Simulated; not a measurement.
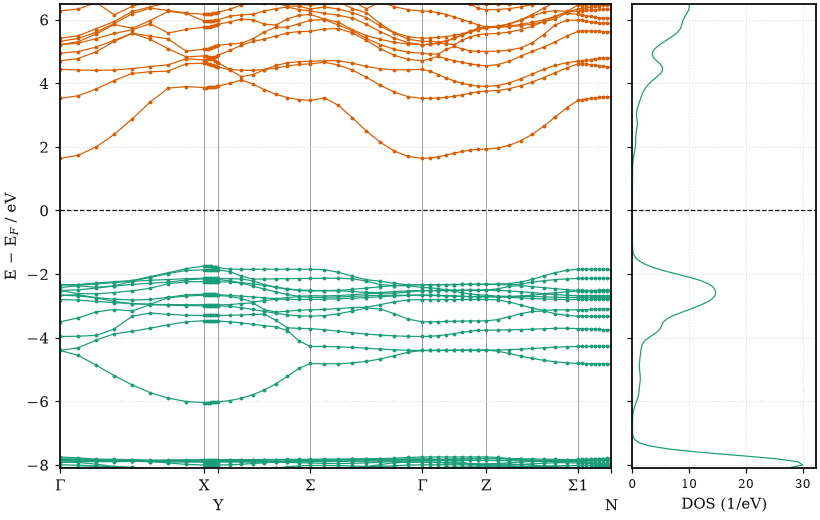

Band structure and density of states. Energies are counted from the Fermi level. The path runs straight from each named point to the next. The DOS curve is built from the levels of the k mesh with Gaussians 0.55 eV wide, which also blur the band edges; ripples of that width can come from the mesh.

The input:

```yaml
crystal:
  lattice:
    - [-2.63, 2.63, 8.44]
    - [2.63, -2.63, 8.44]
    - [2.63, 2.63, -8.44]
  atoms:
    - { symbol: Cs, position: [0.643, 0.643, 0.0] }
    - { symbol: Cs, position: [0.357, 0.357, 0.0] }
    - { symbol: Cd, position: [0.0, 0.0, 0.0] }
    - { symbol: Cl, position: [0.0, 0.5, 0.5] }
    - { symbol: Cl, position: [0.5, 0.0, 0.5] }
    - { symbol: Cl, position: [0.851, 0.851, 0.0] }
    - { symbol: Cl, position: [0.149, 0.149, 0.0] }
kpoints:
  mp_grid: { grid: [7, 7, 7] }
  band_path:
    path:
      - [0.0, 0.0, 0.0]
      - [0.0, 0.0, 0.5]
      - [-0.0485508243, 0.0485508243, 0.5]
      - [-0.2742754122, 0.2742754122, 0.2742754122]
      - [0.0, 0.0, 0.0]
      - [0.5, 0.5, -0.5]
      - [0.2742754122, 0.7257245878, -0.2742754122]
      - [0.0, 0.5, 0.0]
    npoints: 8
scf:
  occupations: { method: fermi_dirac, width: 0.05 }
hamiltonian:
  xc: pbe
  pseudopotentials: { kind: all_electron, lapw: { basis_error: 0.002 } }
output:
  forces: true
  stress: true
  eigenvalues: true
```

System: Cs₂CdCl₄, space group I4/mmm, 7 atoms in the primitive cell.

Method: PBE, all-electron LAPW, no spin polarisation, no spin-orbit coupling, 7×7×7 k mesh, Fermi-Dirac smearing of 0.05 eV.

Question: What does the band structure say about the gap?

Answer: A wide-gap semiconductor or insulator. The gap along this path is 3.39 eV and indirect, from the valence-band top at X to the conduction-band bottom at Γ; the smallest direct gap is 3.97 eV, at Γ. At Y the top valence band lies only 0.05 eV lower.

Question: How many bands meet at the valence-band top?

Answer: The top valence level at X is a single band, not degenerate (spin aside). The next level lies only 0.11 eV lower.

LDA, GGA and most meta-GGA functionals understate gaps. In reduced coordinates of the cell that was run, X is (0, 0, 0.5), Y is (−0.049, 0.049, 0.5), Σ is (−0.274, 0.274, 0.274), Z is (0.5, 0.5, −0.5), Σ1 is (0.274, 0.726, −0.274) and N is (0, 0.5, 0).

The PBE band structure behind this (7 atoms in its input) took 58 s on 4 threads of Arm Neoverse V2, with a peak memory of 1.2 GiB. Command: `dft run input.yaml --threads 4 --pin off --max-ram 12288MiB --backend cpu --events-out ev --progress --plain --runs-dir out`. The host was shared, so the time is rough. The program was a development build.
